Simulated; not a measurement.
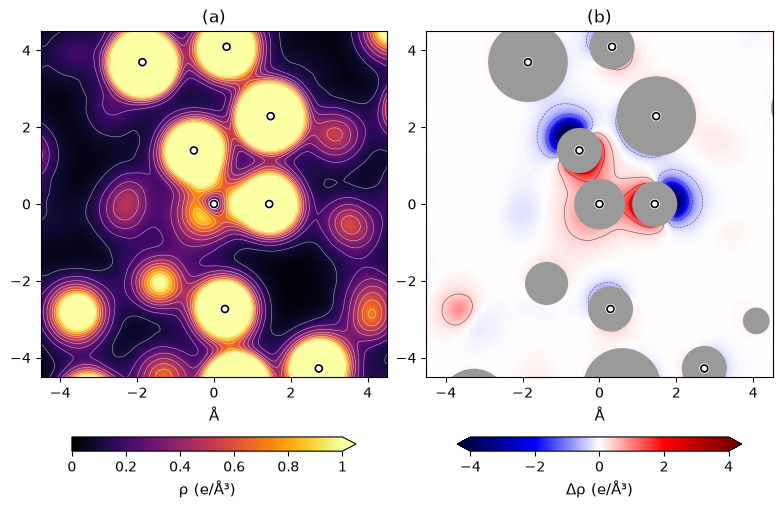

A point defect in ZrO2, in a 48-site supercell (relaxed): (a) valence pseudo-density and (b) its difference from the perfect crystal, on a plane through the defect site (centre) and two of its neighbours; periodic copies of the defect may show near the edges. Circles mark nuclei; grey discs cover the cores in (b).

Host space group Pnma; k mesh 2×2×1, Gaussian smearing of 0.05 eV; spin-polarised. The host cell comes from a database of computed structures, not from a measurement. Periodic copies of the defect are only 6.9 Å apart, so its states may overlap. The defect started at one place with small seeded moments; other sites and spin states weren't tried.

Method: DFT PBE, scalar-relativistic, plane waves, PAW.

Which defect is it: a zirconium vacancy, an oxygen vacancy or interstitial B?

Answer. Interstitial B: the cell holds an extra atom off the host sites. Counted by group (filled d shells left out), the cell holds 3 valence electrons more than the perfect one, and a moment of 1.0 μB.

Run times: 2.6 min (neutral defect) and 6.7 s (perfect supercell), on 4 threads of Intel(R) Xeon(R) Platinum 8488C (Sapphire Rapids), on a shared host.
